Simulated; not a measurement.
Crystal: Ru, the geometry relaxed with the program, DFT, PBE, plane waves (420 eV) with PAW, scalar-relativistic; the starting structure was generated, so it need not be a known form of this composition.

```
CELL_PARAMETERS angstrom
4.84622 0.00000 0.00000
0.00000 4.84622 0.00000
0.00000 0.00000 4.84622
ATOMIC_POSITIONS crystal
Ru 0.00000 0.00000 0.00000
Ru 0.50000 0.50000 0.50000
Ru 0.25000 0.00000 0.50000
Ru 0.75000 0.00000 0.50000
Ru 0.50000 0.25000 0.00000
Ru 0.50000 0.75000 0.00000
Ru 0.00000 0.50000 0.25000
Ru 0.00000 0.50000 0.75000
```

> What does its first Brillouin zone look like, and which path through it is standard?

It has a simple cubic lattice (cP; extended symbol cP2). The zone is a cube: 6 faces (6 with 4 edges), 12 edges, 8 vertices. Path: Γ–X–M–Γ–R–X | R–M.

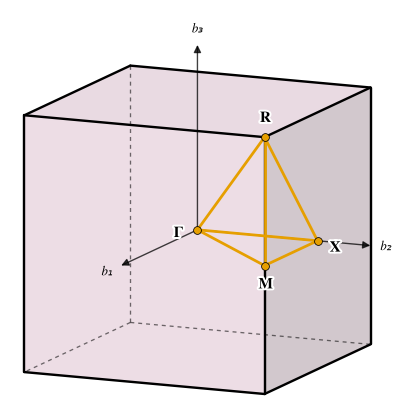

Labels and path follow the convention of Hinuma et al. (2017), as computed by seekpath; the arrows show the directions of the reciprocal primitive vectors b₁, b₂, b₃, in which coordinates are given; lengths include the factor 2π.

```csv
point,k₁,k₂,k₃,length of k (1/Å)
Γ,0,0,0,0.000
R,1/2,1/2,1/2,1.123
M,1/2,1/2,0,0.917
X,0,1/2,0,0.648
```

Cost: the PBE relaxation behind this (8 atoms in its input) needed 36 s of wall time on 2 threads (processor not recorded). The program was a development build.
